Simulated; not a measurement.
# Nudged elastic band, with input and output: NaBe8O8 (charge +1) (part 1 of 3)

The run: nudged elastic band of NaBe8O8 (defect cell, 17 atoms in the cell, total charge +1). Method and program: DFT LDA, scalar-relativistic, plane waves, PAW, PAW set soft_1, no spin polarisation.

The structure derives from a Materials Project entry. It belongs to a series of runs on one base structure; here: band between the two ends. Figures and captions count atoms from 1; the log counts them from 0 in places.

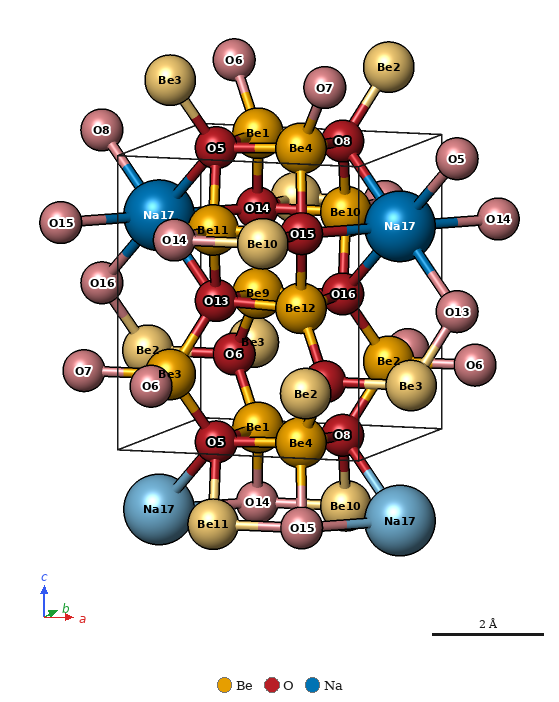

Fig. 1: The structure as given in the input (ball-and-stick view of the cell of the calculation, seen slightly off an axis; neighbours outside the cell are drawn fainter; atoms are numbered from 1 in the order of the input). An atom can appear more than once, as a periodic image.

### The input
```yaml
crystal:
  lattice:
    - [4.608645, 0.0, 0.0]
    - [0.0, 4.608645, 0.0]
    - [0.0, 0.0, 5.370458]
  atoms:
    - { symbol: Be, position: [0.34741558, 0.68177759, 0.01456633] }
    - { symbol: Be, position: [0.84218936, 0.82086021, 0.242732] }
    - { symbol: Be, position: [0.15623338, 0.17908079, 0.24273011] }
    - { symbol: Be, position: [0.6510001, 0.31824925, 0.01452714] }
    - { symbol: O, position: [0.29602224, 0.32782249, 0.00253366] }
    - { symbol: O, position: [0.19824385, 0.82702396, 0.24274382] }
    - { symbol: O, position: [0.80015775, 0.17295064, 0.24272985] }
    - { symbol: O, position: [0.70237641, 0.67214611, 0.00253549] }
    - { symbol: Be, position: [0.34742263, 0.68178265, 0.47092142] }
    - { symbol: Be, position: [0.65746464, 0.83995674, 0.74275427] }
    - { symbol: Be, position: [0.34094385, 0.16000897, 0.74273761] }
    - { symbol: Be, position: [0.65099449, 0.31822643, 0.4709288] }
    - { symbol: O, position: [0.29603808, 0.32782772, 0.48292664] }
    - { symbol: O, position: [0.29363854, 0.82950363, 0.74274115] }
    - { symbol: O, position: [0.70474715, 0.17050461, 0.74273056] }
    - { symbol: O, position: [0.70237219, 0.67215294, 0.48294832] }
    - { symbol: Na, position: [0.99918664, 0.50001939, 0.74273404] }
total_charge: 1
basis:
  ecutwfc: 420.0
kpoints:
  mp_grid: { grid: [3, 3, 3] }
hamiltonian:
  xc: lda
  pseudopotentials: { kind: paw, paw: { folder: soft_1 } }
scf:
  occupations: { method: gaussian, width: 0.02 }
  lower_state_search: "off"
neb:
  images: 3
  f_tol: 0.05
  initial_path: idpp
  max_iterations: 40
  spring: { min: 2.0, max: 10.0 }
  final_atoms:
    - { symbol: Be, position: [0.32076598, 0.65653013, -0.00699159] }
    - { symbol: Be, position: [0.81824273, 0.84753516, 0.22128646] }
    - { symbol: Be, position: [0.18172166, 0.15135558, 0.22128298] }
    - { symbol: Be, position: [0.67919462, 0.34236389, -0.00699174] }
    - { symbol: O, position: [0.32704785, 0.3004416, -0.00699115] }
    - { symbol: O, position: [0.1721642, 0.79632952, 0.23316079] }
    - { symbol: O, position: [0.82779638, 0.20256407, 0.23316327] }
    - { symbol: O, position: [0.67291761, 0.69845232, -0.0069875] }
    - { symbol: Be, position: [0.33987107, 0.84118358, 0.49300982] }
    - { symbol: Be, position: [0.81824863, 0.84752892, 0.76472966] }
    - { symbol: Be, position: [0.18171619, 0.1513589, 0.76472967] }
    - { symbol: Be, position: [0.66009661, 0.15771089, 0.49300878] }
    - { symbol: O, position: [0.32961269, 0.20514917, 0.493007] }
    - { symbol: O, position: [0.17216471, 0.79632769, 0.75285337] }
    - { symbol: O, position: [0.82780163, 0.20256577, 0.7528508] }
    - { symbol: O, position: [0.6703555, 0.79373544, 0.49300682] }
    - { symbol: Na, position: [0.99998886, 0.49944605, 0.4929957] }
  order_check: true
```

Command:
```bash
dft run input.yaml --threads 1 --pin off --max-ram 3072MiB --backend cpu --events-out ev --progress --plain --runs-dir out
```

### Output
```
Warning: neb: disabling space-group detection — the band's intermediate images generally break the endpoint symmetry, so no spatial operation reduces the k-mesh or symmetrises the density, except that a semilocal band can use its path's symmetry ahead of convergence; time reversal is kept, so that k and −k are solved as one point where they differ and the mesh holds both, and exact exchange and, on two spinor components, a DFT+U term hold to it where the run has them: on two components no moment then forms, and a state that bears one, which a typed moment (crystal.atoms[].spin; refused beside efield: under a hybrid functional) reaches, can lie lower, under hf by electronvolts; crystal.symmetry.detect: false (a key that needs symmetry detection or time reversal refuses this as the deck is read) with time_reversal: false beside it drops time reversal too
Warning: [file] the record states the generating functional pbe (its physics header spells it `PBE`), which answers neither for hamiltonian.xc's functional nor for the lda family's — results may be inconsistent (PPs are generated against a specific XC)
Warning: [file] the record states the generating functional pbe (its physics header spells it `PBE`), which answers neither for hamiltonian.xc's functional nor for the lda family's — results may be inconsistent (PPs are generated against a specific XC)
Warning: [file] the record states the generating functional pbe (its physics header spells it `PBE`), which answers neither for hamiltonian.xc's functional nor for the lda family's — results may be inconsistent (PPs are generated against a specific XC)
Engine: dft, aarch64-unknown-linux-gnu
Pseudopotentials: kind: paw
Pseudopotential: Be, paw, valence charge 2, recommended cutoff 420 eV (normal), [file]
Pseudopotential: O, paw, valence charge 6, recommended cutoff 420 eV (normal), [file]
Pseudopotential: Na, paw, valence charge 9, recommended cutoff 420 eV (normal), [file]
Functional definition: SPW92
  exchange = slater_x
  correlation = pw_c
NEB image 0
Crystal: 17 atoms, lattice volume = 114.066 Å³
Basis set: ecut = 420 eV, 2209 PW (Γ)
Bands: 53, of which v1, the nominal top of the filled ones, is band 36 counted from 1 (35 counted from 0)
Symmetry: 1 space group operations
k-points: 14 of 27 (time reversal used)
Non-local potential: Be, projectors of the file, l = 0: 2, l = 1: 2, l = 2: 1
Non-local potential: O, projectors of the file, l = 0: 2, l = 1: 2, l = 2: 1
Non-local potential: Na, projectors of the file, l = 0: 3, l = 1: 2, l = 2: 1
PAW form: soft (Blöchl's): semilocal exchange-correlation on the pseudo side does not see the compensation charge
PAW frozen core: Be, regenerated for the run's functional, and the local potential with it (the file was generated under x = pbe(κ = 0.804, μ = 0.2195149727645171), c = pbe(β = 0.06672455060314922))
PAW frozen core: O, regenerated for the run's functional, and the local potential with it (the file was generated under x = pbe(κ = 0.804, μ = 0.2195149727645171), c = pbe(β = 0.06672455060314922))
PAW frozen core: Na, regenerated for the run's functional, and the local potential with it (the file was generated under x = pbe(κ = 0.804, μ = 0.2195149727645171), c = pbe(β = 0.06672455060314922))
PAW one-centre angular grid: Be, 110 points (default); XC on 64 Gauss nodes
PAW one-centre angular grid: O, 110 points (default); XC on 64 Gauss nodes
PAW one-centre angular grid: Na, 110 points (default); XC on 64 Gauss nodes
Initial density: superposition of atomic densities (chi_scale 0.1, normalization cell, long waves kept (reshape's long-wave potential 0.10 eV rms))
Initial wavefunctions: pseudopotential atomic-orbital guess
Functional: x = slater, c = lda
SCF iter   1: F=—  HF=-6655.943450 eV  |F-HF|=—  |Δ(HF+E_count)|=         —  Δρ=1.49e-1  dr2=2.27e1  ethr=3.10e-3  ⟨swp⟩=7.3  Hψ=3670  notcnv=0  defer=63
preconditioner: auto → Resta (q_TF=auto, 2.527 Å⁻¹)  ε∞=2.9  [insulator: Δε(μ)=8.331 eV  Ē_g=21.146 eV  σ=0.020 eV  W_gap=1.00  n_scr=28 (ndim 8)  ℏωp=29.1 eV  f_vac=0.000  D(μ)=0.00/eV (n_scr^D=0)  ε∞_Penn≈2.9]
SCF iter   2: F=—  HF=-6648.616833 eV  |F-HF|=—  |Δ(HF+E_count)|=    7.33e0  Δρ=5.08e-2  dr2=2.92e0  ethr=3.10e-3  ⟨swp⟩=3.1  Hψ=1539  notcnv=0  defer=148
SCF iter   3: F=—  HF=-6647.696006 eV  |F-HF|=—  |Δ(HF+E_count)|=   9.21e-1  Δρ=2.02e-2  dr2=5.62e-1  ethr=3.10e-3  ⟨swp⟩=3.1  Hψ=1242  notcnv=0  defer=148
SCF iter   4: F=—  HF=-6647.511788 eV  |F-HF|=—  |Δ(HF+E_count)|=   1.84e-1  Δρ=3.93e-3  dr2=1.74e-2  ethr=7.81e-4  ⟨swp⟩=3.6  Hψ=1466  notcnv=0  defer=137
SCF iter   5: F=—  HF=-6647.508387 eV  |F-HF|=—  |Δ(HF+E_count)|=   3.40e-3  Δρ=1.27e-3  dr2=1.16e-3  ethr=2.42e-5  ⟨swp⟩=2.9  Hψ=1226  notcnv=0  defer=137
SCF iter   6: F=—  HF=-6647.508481 eV  |F-HF|=—  |Δ(HF+E_count)|=   9.40e-5  Δρ=4.87e-4  dr2=1.84e-4  ethr=1.61e-6  ⟨swp⟩=2.1  Hψ=973  notcnv=0  defer=137
SCF iter   7: F=—  HF=-6647.508441 eV  |F-HF|=—  |Δ(HF+E_count)|=   3.97e-5  Δρ=1.21e-4  dr2=1.07e-5  ethr=2.55e-7  ⟨swp⟩=2.0  Hψ=1019  notcnv=0  defer=137
SCF iter   8: F=—  HF=-6647.508442 eV  |F-HF|=—  |Δ(HF+E_count)|=   7.41e-7  Δρ=2.22e-5  dr2=4.28e-7  ethr=1.49e-8  ⟨swp⟩=2.4  Hψ=1088  notcnv=0  defer=137
SCF iter   9: F=-6647.508442 eV  HF=-6647.508442 eV  |F-HF|=6.36e-8  |Δ(HF+E_count)|=   1.50e-7  Δρ=1.04e-5  dr2=8.27e-8  ethr=1.39e-10  ⟨swp⟩=4.0  Hψ=2250  notcnv=0
SCF 1 converged in 9 iterations: F = -6647.508442 eV  dr2 = 8.27e-8
  greatest PAW one-centre occupation: 1.002 electrons in one spin orbital (limit 2), on the Na atom at site 16 (counted from 0), in its partial waves of l = 1
NSCF: frozen V_eff on 14 k-points
NEB image 4
SCF iter   1: F=—  HF=-6655.938077 eV  |F-HF|=—  |Δ(HF+E_count)|=         —  Δρ=1.49e-1  dr2=2.27e1  ethr=3.10e-3  ⟨swp⟩=7.4  Hψ=3716  notcnv=0  defer=74
preconditioner: auto → Resta (q_TF=auto, 2.527 Å⁻¹)  ε∞=2.9  [insulator: Δε(μ)=8.327 eV  Ē_g=21.145 eV  σ=0.020 eV  W_gap=1.00  n_scr=28 (ndim 8)  ℏωp=29.1 eV  f_vac=0.000  D(μ)=0.00/eV (n_scr^D=0)  ε∞_Penn≈2.9]
SCF iter   2: F=—  HF=-6648.615978 eV  |F-HF|=—  |Δ(HF+E_count)|=    7.32e0  Δρ=5.08e-2  dr2=2.92e0  ethr=3.10e-3  ⟨swp⟩=3.1  Hψ=1539  notcnv=0  defer=148
SCF iter   3: F=—  HF=-6647.695559 eV  |F-HF|=—  |Δ(HF+E_count)|=   9.20e-1  Δρ=2.02e-2  dr2=5.61e-1  ethr=3.10e-3  ⟨swp⟩=3.1  Hψ=1245  notcnv=0  defer=148
SCF iter   4: F=—  HF=-6647.511823 eV  |F-HF|=—  |Δ(HF+E_count)|=   1.84e-1  Δρ=3.92e-3  dr2=1.74e-2  ethr=7.79e-4  ⟨swp⟩=3.5  Hψ=1462  notcnv=0  defer=138
SCF iter   5: F=—  HF=-6647.508430 eV  |F-HF|=—  |Δ(HF+E_count)|=   3.39e-3  Δρ=1.27e-3  dr2=1.16e-3  ethr=2.41e-5  ⟨swp⟩=2.9  Hψ=1210  notcnv=0  defer=138
SCF iter   6: F=—  HF=-6647.508523 eV  |F-HF|=—  |Δ(HF+E_count)|=   9.29e-5  Δρ=4.93e-4  dr2=1.88e-4  ethr=1.60e-6  ⟨swp⟩=2.0  Hψ=974  notcnv=0  defer=138
SCF iter   7: F=—  HF=-6647.508481 eV  |F-HF|=—  |Δ(HF+E_count)|=   4.17e-5  Δρ=1.21e-4  dr2=1.08e-5  ethr=2.62e-7  ⟨swp⟩=2.0  Hψ=1028  notcnv=0  defer=138
SCF iter   8: F=—  HF=-6647.508489 eV  |F-HF|=—  |Δ(HF+E_count)|=   7.34e-6  Δρ=2.24e-5  dr2=4.34e-7  ethr=1.50e-8  ⟨swp⟩=2.3  Hψ=1088  notcnv=0  defer=138
SCF iter   9: F=-6647.508489 eV  HF=-6647.508489 eV  |F-HF|=7.64e-8  |Δ(HF+E_count)|=   1.54e-7  Δρ=1.13e-5  dr2=9.82e-8  ethr=1.39e-10  ⟨swp⟩=4.1  Hψ=2271  notcnv=0
SCF 2 converged in 9 iterations: F = -6647.508489 eV  dr2 = 9.82e-8
NSCF: frozen V_eff on 14 k-points
NEB end point (image 0): max|allowed force component| = 1.645e-2 eV/Å (the criterion of neb.relax_end_points is 1.000e-2)
NEB end point (image 4): max|allowed force component| = 6.094e-3 eV/Å (the criterion of neb.relax_end_points is 1.000e-2)
[...]
NEB image 1
preconditioner: auto → Resta (q_TF=auto, 2.527 Å⁻¹)  ε∞=2.9  [insulator: Δε(μ)=8.057 eV  Ē_g=20.867 eV  σ=0.020 eV  W_gap=1.00  n_scr=28 (ndim 8)  ℏωp=29.1 eV  f_vac=0.000  D(μ)=0.00/eV (n_scr^D=0)  ε∞_Penn≈2.9]
  greatest PAW one-centre occupation: 1.003 electrons in one spin orbital (limit 2), on the Na atom at site 16 (counted from 0), in its partial waves of l = 1
NEB image 2
Initial density: superposition of atomic densities (chi_scale 0.1, normalization cell, long waves kept (reshape's long-wave potential 0.11 eV rms))
preconditioner: auto → Resta (q_TF=auto, 2.527 Å⁻¹)  ε∞=3.0  [insulator: Δε(μ)=7.861 eV  Ē_g=20.769 eV  σ=0.020 eV  W_gap=1.00  n_scr=28 (ndim 8)  ℏωp=29.1 eV  f_vac=0.000  D(μ)=0.00/eV (n_scr^D=0)  ε∞_Penn≈3.0]
  greatest PAW one-centre occupation: 1.004 electrons in one spin orbital (limit 2), on the Na atom at site 16 (counted from 0), in its partial waves of l = 1
NEB image 3
preconditioner: auto → Resta (q_TF=auto, 2.527 Å⁻¹)  ε∞=2.9  [insulator: Δε(μ)=8.025 eV  Ē_g=20.864 eV  σ=0.020 eV  W_gap=1.00  n_scr=28 (ndim 8)  ℏωp=29.1 eV  f_vac=0.000  D(μ)=0.00/eV (n_scr^D=0)  ε∞_Penn≈2.9]
NEB iter   1: max|band force component| = 3.743e0 eV/Å  barrier→ = 2.1527 eV  barrier← = 2.1527 eV  Δτ_max = 0.0569 Å  (47 SCF iters)
NEB image 1
Initial density: handed on by an earlier stage of this run
Initial wavefunctions: those handed on with the density
preconditioner: auto → Resta (q_TF=auto, 2.527 Å⁻¹)  ε∞=3.3  [insulator: Δε(μ)=7.283 eV  Ē_g=19.301 eV  σ=0.020 eV  W_gap=1.00  n_scr=28 (ndim 8)  ℏωp=29.1 eV  f_vac=0.000  D(μ)=0.00/eV (n_scr^D=0)  ε∞_Penn≈3.3]
NEB image 2
preconditioner: auto → Resta (q_TF=auto, 2.527 Å⁻¹)  ε∞=3.3  [insulator: Δε(μ)=7.225 eV  Ē_g=19.210 eV  σ=0.020 eV  W_gap=1.00  n_scr=28 (ndim 8)  ℏωp=29.1 eV  f_vac=0.000  D(μ)=0.00/eV (n_scr^D=0)  ε∞_Penn≈3.3]
NEB image 3
preconditioner: auto → Resta (q_TF=auto, 2.527 Å⁻¹)  ε∞=3.3  [insulator: Δε(μ)=7.277 eV  Ē_g=19.299 eV  σ=0.020 eV  W_gap=1.00  n_scr=28 (ndim 8)  ℏωp=29.1 eV  f_vac=0.000  D(μ)=0.00/eV (n_scr^D=0)  ε∞_Penn≈3.3]
NEB iter   2: max|band force component| = 2.528e0 eV/Å  barrier→ = 1.7931 eV  barrier← = 1.7932 eV  Δτ_max = 0.0968 Å  (21 SCF iters)
[... from here on the SCF iterations and repeated set-up lines of each step are left out, up to the last step ...]
NEB image 1
NEB image 2
NEB image 3
NEB iter   3: max|band force component| = 7.707e-1 eV/Å  barrier→ = 1.5016 eV  barrier← = 1.5017 eV  Δτ_max = 0.0344 Å  (22 SCF iters)
NEB image 1
NEB image 2
NEB image 3
NEB iter   4: max|band force component| = 3.263e-1 eV/Å  barrier→ = 1.4769 eV  barrier← = 1.4770 eV  CI = image 2  Δτ_max = 0.0438 Å  (21 SCF iters)
NEB image 1
NEB image 2
NEB image 3
NEB iter   5: max|band force component| = 2.877e-1 eV/Å  barrier→ = 1.4502 eV  barrier← = 1.4503 eV  CI = image 2  Δτ_max = 0.1354 Å  (18 SCF iters)
NEB image 1
NEB image 2
NEB image 3
NEB iter   6: max|band force component| = 7.173e-1 eV/Å  barrier→ = 1.3701 eV  barrier← = 1.3701 eV  CI = image 2  Δτ_max = 0.0694 Å  (21 SCF iters)
NEB image 1
NEB image 2
NEB image 3
NEB iter   7: max|band force component| = 7.759e-1 eV/Å  barrier→ = 1.2391 eV  barrier← = 1.2392 eV  CI = image 2  Δτ_max = 0.0347 Å  (21 SCF iters)
NEB image 1
NEB image 2
NEB image 3
NEB iter   8: max|band force component| = 6.014e-1 eV/Å  barrier→ = 1.1457 eV  barrier← = 1.1457 eV  CI = image 2  Δτ_max = 0.0350 Å  (20 SCF iters)
NEB image 1
NEB image 2
NEB image 3
NEB iter   9: max|band force component| = 8.370e-1 eV/Å  barrier→ = 1.0376 eV  barrier← = 1.0376 eV  CI = image 2  Δτ_max = 0.0349 Å  (21 SCF iters)
NEB image 1
NEB image 2
NEB image 3
NEB iter  10: max|band force component| = 8.894e-1 eV/Å  barrier→ = 0.9130 eV  barrier← = 0.9131 eV  CI = image 2  Δτ_max = 0.0697 Å  (21 SCF iters)
NEB image 1
NEB image 2
NEB image 3
NEB iter  11: max|band force component| = 7.737e-1 eV/Å  barrier→ = 0.6948 eV  barrier← = 0.6949 eV  CI = image 2  Δτ_max = 0.0699 Å  (21 SCF iters)
NEB image 1
NEB image 2
NEB image 3
NEB iter  12: max|band force component| = 9.160e-1 eV/Å  barrier→ = 0.6392 eV  barrier← = 0.6393 eV  CI = image 2  Δτ_max = 0.0699 Å  (21 SCF iters)
NEB image 1
NEB image 2
NEB image 3
NEB iter  13: max|band force component| = 9.199e-1 eV/Å  barrier→ = 0.6233 eV  barrier← = 0.6234 eV  CI = image 2  Δτ_max = 0.1391 Å  (21 SCF iters)
NEB image 1
NEB image 2
NEB image 3
NEB iter  14: max|band force component| = 1.221e0 eV/Å  barrier→ = 0.5998 eV  barrier← = 0.5998 eV  CI = image 2  Δτ_max = 0.0700 Å  (22 SCF iters)
NEB image 1
NEB image 2
NEB image 3
NEB iter  15: max|band force component| = 6.985e-1 eV/Å  barrier→ = 0.5719 eV  barrier← = 0.5719 eV  CI = image 2  Δτ_max = 0.1397 Å  (21 SCF iters)
NEB image 1
NEB image 2
NEB image 3
NEB iter  16: max|band force component| = 5.260e0 eV/Å  barrier→ = 0.5207 eV  barrier← = 0.5208 eV  CI = image 2  Δτ_max = 0.0708 Å  (22 SCF iters)
NEB image 1
NEB image 2
NEB image 3
NEB iter  17: max|band force component| = 1.690e0 eV/Å  barrier→ = 0.5065 eV  barrier← = 0.5066 eV  CI = image 2  Δτ_max = 0.0700 Å  (20 SCF iters)
NEB image 1
NEB image 2
NEB image 3
NEB iter  18: max|band force component| = 7.513e-1 eV/Å  barrier→ = 0.5085 eV  barrier← = 0.5085 eV  CI = image 2  Δτ_max = 0.1386 Å  (19 SCF iters)
NEB image 1
NEB image 2
NEB image 3
NEB iter  19: max|band force component| = 3.816e0 eV/Å  barrier→ = 0.6046 eV  barrier← = 0.6047 eV  CI = image 1  Δτ_max = 0.0702 Å  (20 SCF iters)
NEB image 1
NEB image 2
NEB image 3
NEB iter  20: max|band force component| = 1.050e0 eV/Å  barrier→ = 0.6257 eV  barrier← = 0.6258 eV  CI = image 2  Δτ_max = 0.1014 Å  (21 SCF iters)
NEB image 1
NEB image 2
NEB image 3
NEB iter  21: max|band force component| = 2.180e-1 eV/Å  barrier→ = 0.4982 eV  barrier← = 0.4982 eV  CI = image 2  Δτ_max = 0.0422 Å  (21 SCF iters)
NEB image 1
NEB image 2
NEB image 3
NEB iter  22: max|band force component| = 2.631e-1 eV/Å  barrier→ = 0.4958 eV  barrier← = 0.4959 eV  CI = image 2  Δτ_max = 0.0211 Å  (18 SCF iters)
NEB image 1
NEB image 2
NEB image 3
NEB iter  23: max|band force component| = 2.616e-1 eV/Å  barrier→ = 0.4958 eV  barrier← = 0.4959 eV  CI = image 2  Δτ_max = 0.0422 Å  (17 SCF iters)
NEB image 1
NEB image 2
NEB image 3
NEB iter  24: max|band force component| = 2.297e-1 eV/Å  barrier→ = 0.4958 eV  barrier← = 0.4959 eV  CI = image 2  Δτ_max = 0.0422 Å  (16 SCF iters)
NEB image 1
NEB image 2
NEB image 3
NEB iter  25: max|band force component| = 1.919e-1 eV/Å  barrier→ = 0.4958 eV  barrier← = 0.4958 eV  CI = image 2  Δτ_max = 0.0211 Å  (15 SCF iters)
NEB image 1
NEB image 2
NEB image 3
NEB iter  26: max|band force component| = 1.112e-1 eV/Å  barrier→ = 0.4958 eV  barrier← = 0.4958 eV  CI = image 2  Δτ_max = 0.0211 Å  (14 SCF iters)
NEB image 1
preconditioner: auto → Resta (q_TF=auto, 2.527 Å⁻¹)  ε∞=3.2  [insulator: Δε(μ)=7.323 eV  Ē_g=19.412 eV  σ=0.020 eV  W_gap=1.00  n_scr=28 (ndim 8)  ℏωp=29.1 eV  f_vac=0.000  D(μ)=0.00/eV (n_scr^D=0)  ε∞_Penn≈3.2]
NEB image 2
NEB image 3
preconditioner: auto → Resta (q_TF=auto, 2.527 Å⁻¹)  ε∞=3.3  [insulator: Δε(μ)=7.325 eV  Ē_g=19.382 eV  σ=0.020 eV  W_gap=1.00  n_scr=28 (ndim 8)  ℏωp=29.1 eV  f_vac=0.000  D(μ)=0.00/eV (n_scr^D=0)  ε∞_Penn≈3.3]
NEB iter  27: max|band force component| = 7.415e-2 eV/Å  barrier→ = 0.4958 eV  barrier← = 0.4958 eV  CI = image 2  Δτ_max = 0.0034 Å  (14 SCF iters)
```

Cost: the LDA path search behind this (17 atoms in its input) needed 44 min (wall time) on one thread of Arm Neoverse N1, with a peak memory of 0.53 GiB. The host was shared with other jobs. The program was a development build.
